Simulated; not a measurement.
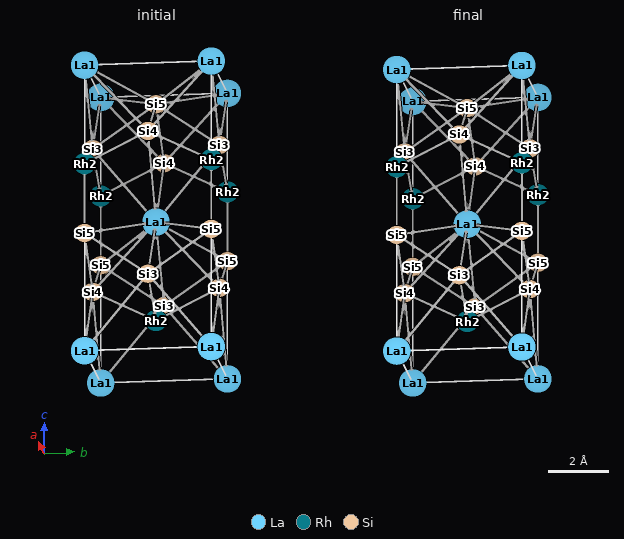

The structure of a crystal of LaSi3Rh (set up in I4mm) before (left) and after (right) a relaxation, at one scale.

Style: ball-and-stick. Shown: the conventional cell (2 times the calculation's cell), from a free direction. Lengths and directions refer to the drawn axes.

The run lets cell and atoms move.

Theory: Kohn-Sham DFT of a periodic cell, LDA, built-in PAW.

Input
```yaml
crystal:
  lattice:
    - [-2.13486789, 2.13486789, 4.93463177]
    - [2.13486789, -2.13486789, 4.93463177]
    - [2.13486789, 2.13486789, -4.93463177]
  atoms:
    - { symbol: La, position: [0.99949889, 0.99949889, 0.0] }
    - { symbol: Rh, position: [0.65453058, 0.65453058, 0.0] }
    - { symbol: Si, position: [0.76201892, 0.26201892, 0.5] }
    - { symbol: Si, position: [0.26201892, 0.76201892, 0.5] }
    - { symbol: Si, position: [0.41193168, 0.41193168, 0.0] }
hamiltonian:
  xc: lda
  pseudopotentials: { kind: paw }
kpoints:
  mp_grid: { grid: [9, 9, 9] }
scf:
  occupations: { method: fermi_dirac, width: 0.05 }
output:
  forces: true
  stress: true
relax:
  f_tol: 0.01
  max_steps: 40
  cell: { stress_tol: 0.05 }
```

Run as
```bash
dft run input.yaml --threads 2 --pin off --max-ram 5632MiB --backend cpu --events-out ev --progress --plain --runs-dir out
```

Summarise the run.

The energy falls by 58.4 meV per cell of the calculation in 3 accepted moves (4 points after the start). The largest force component goes from 0.19 to 0.0073 eV/Å. The pressure goes from −5.09 to −0.01 GPa. At 1 point the geometry stayed and the basis and grid were re-selected for the new cell (energy shift of 0.8 meV per cell of the calculation at most each time). The atoms keep their places relative to the cell (all moves are under 0.005 Å). Cell: a = b 4.270 → 4.216 Å (−1.3 %), c 9.869 → 9.730 Å (−1.4 %). Volume −3.9 %. Near-neighbour distances that change, for instance: La1–Si3 3.357 → 3.309 Å, La1–Rh2 3.385 → 3.338 Å, La1–Rh2 (another image) 3.405 → 3.363 Å, Rh2–Si5 2.394 → 2.353 Å. The space group stays I4mm (No. 107).

The LDA cell relaxation behind this (5 atoms in its input) took 36 s of wall time on 2 threads of Intel Xeon Platinum 8488C (Sapphire Rapids), with a peak memory of 0.51 GiB. The host was shared with other jobs. The program was a development build.
